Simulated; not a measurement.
Start from this file.

```xyz
8
Lattice="5.8418 0.0000 0.0000 0.0000 5.8418 0.0000 0.0000 0.0000 5.9610" Properties=species:S:1:pos:R:3 pbc="T T T"
Te    2.9209    0.0000    0.0000
Te    0.0000    2.9209    0.0000
Te    0.0000    0.0000    2.9805
Lu    0.0000    0.0000    0.0000
Te    2.9209    2.9209    2.9805
Lu    2.9209    2.9209    0.0000
Lu    2.9209    0.0000    2.9805
Lu    0.0000    2.9209    2.9805
```

**Give a crystallographic description of this input.**

The solid is LuTe. Strictly the space group is I4/mmm (No. 139, within 0.01 Å). It is a distorted form of a face-centred cubic structure, space group Fm-3m (No. 225) within 0.25 Å: rock salt (NaCl type). It has 8 atoms to the cell (4 Lu, 4 Te). Te is coordinated by six Lu in an octahedral arrangement at 2.92 to 2.98 Å. Each Lu atom is coordinated by six Te in an octahedral arrangement at 2.92 to 2.98 Å. The bonds build a three-dimensional framework.

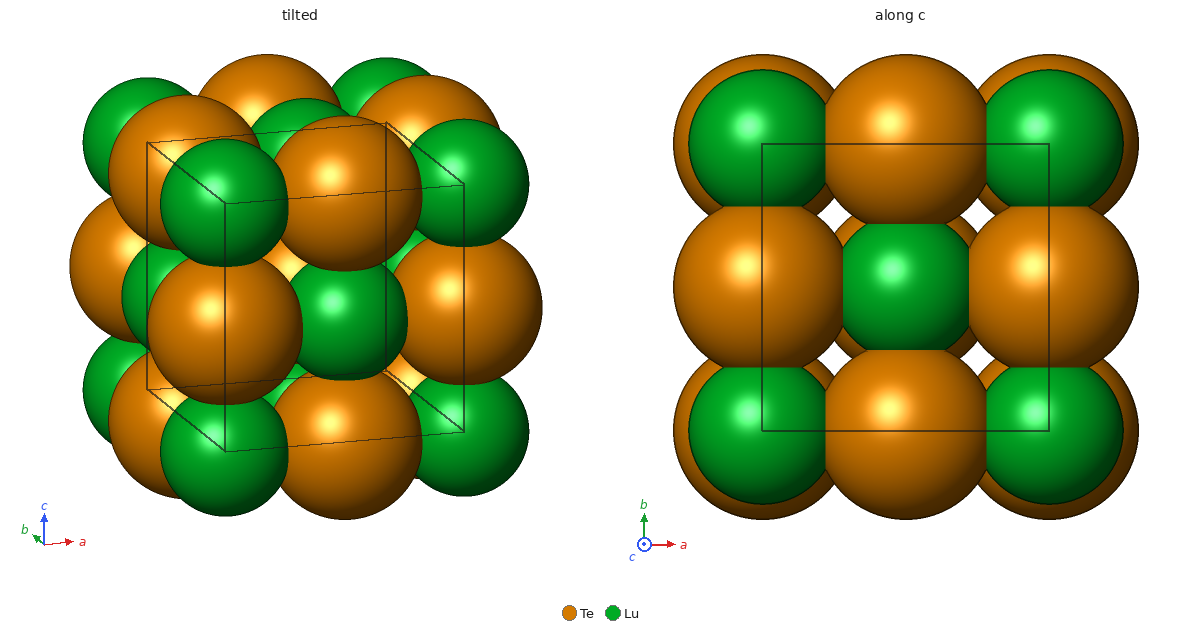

The structure above is drawn in space-filling style and viewed slightly off an axis and along the c axis. The parallelepiped is the drawn cell (a repeat of the simulation cell). Colours: lutetium green, tellurium orange.

The model was built from a structure as deposited in the Crystallography Open Database. The cell was then strained or its atoms displaced on purpose. A calculation with the program used it as input.

The run behind this (2 atoms in its input) took 15 s of wall time on one thread of Arm Neoverse V2, with a peak memory of 0.52 GiB. Command: `dft run input.yaml --threads 1 --pin off --max-ram 3072MiB --backend cpu --events-out ev --progress --plain --runs-dir out`. The host was shared, so the time is rough. The program was a development build.
